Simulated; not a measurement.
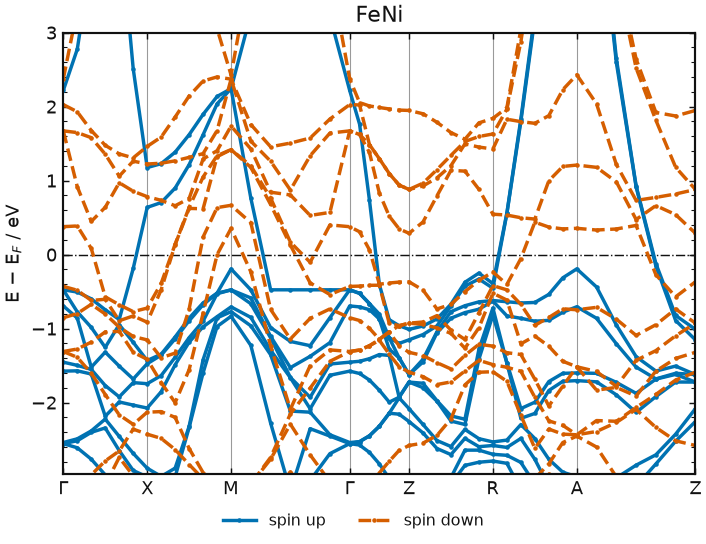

Band structure. Energies are counted from the Fermi level. The path runs straight from each named point to the next. The path has few k points, so lines between them are rough.

System: FeNi, space group P4/mmm, 2 atoms in the cell.

```
Ni Fe
1.0
     2.53300    0.00000    0.00000
     0.00000    2.53300    0.00000
     0.00000    0.00000    3.58200
Ni Fe
1 1
Direct
  0.50000 0.50000 0.50000
  0.00000 0.00000 0.00000
```

Level of theory: PBEsol, all-electron LAPW, inner shells corrected to Dirac's equation, collinear spin, ferromagnetic start, no spin-orbit coupling, 10×10×8 k mesh, Fermi-Dirac smearing of 0.05 eV.

**Is there a gap at the Fermi level?**

A metal: bands cross the Fermi level along this path.

**Which levels at R lie nearest to the Fermi level?**

At R the nearest levels lie 0.23 eV below and 0.55 eV above the Fermi level.

The run ends ferromagnetic, with 3.31 μB a cell. The cell is at −12 GPa in this functional. Bands are joined in order of energy, so crossings between the computed points show as kinks or gaps.

Cost: the PBEsol band structure behind this (2 atoms in its input) took 2.8 min (wall time) on 2 threads of Intel Xeon at 2.5 GHz (Skylake/Cascade Lake), with a peak memory of 0.67 GiB. The host was shared, so the time is rough. The program was a development build.
